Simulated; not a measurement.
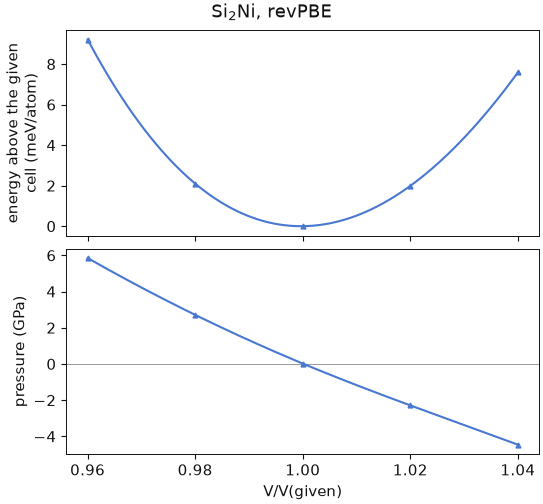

The plot gives the computed energy above the given cell and pressure against V/V(given) for Si₂Ni, space group Fm-3m (No. 225).

Starting cell:
```yaml
crystal:
  lattice:
    - [0.00000, 2.73401, 2.73401]
    - [2.73401, 0.00000, 2.73401]
    - [2.73401, 2.73401, 0.00000]
  atoms:
    - { symbol: Si, position: [0.25000, 0.25000, 0.25000] }
    - { symbol: Si, position: [0.75000, 0.75000, 0.75000] }
    - { symbol: Ni, position: [0.00000, 0.00000, 0.00000] }
```

Computed with an electronic-structure code: plane-wave density functional theory, PAW datasets, Gaussian smearing 0.05 eV: equation of state, the given zero-pressure cell scaled in volume with shape and atoms relaxed (as far as symmetry leaves them free). Level: revPBE, collinear spin. The state reached is without moments.

exact exchange fraction 0; fraction rule fixed; exchange screening 0 1/Å; wave cutoff 420 eV; k mesh 8×8×8.

V(given) is 13.62 Å³/atom.

Where does the curve of the energy above the given cell have its lowest point?

The lowest computed point is at V/V(given) 1.00 (0.00 meV/atom).

Read off the course of the pressure.

It falls from 5.85 GPa at V/V(given) 0.96 to −4.46 GPa at 1.04, and changes sign near 1.00.

What does the calculation give for the bulk modulus?

123 GPa.

What does the calculation give for the gap on the k mesh?

0 eV.

Note: in some of the runs the starting moments died away.

Time and hardware: 5 of the runs behind this (revPBE single point; inputs of 3 atoms) took 1.2 to 1.3 s of wall time each (median 1.3 s), on 4 threads of Arm Neoverse V2. Launch command: `dft run input.yaml --threads 4 --pin off --max-ram 8192MiB --backend cpu --events-out ev --progress --plain --runs-dir out`. The hosts were shared, and the program was a development build.
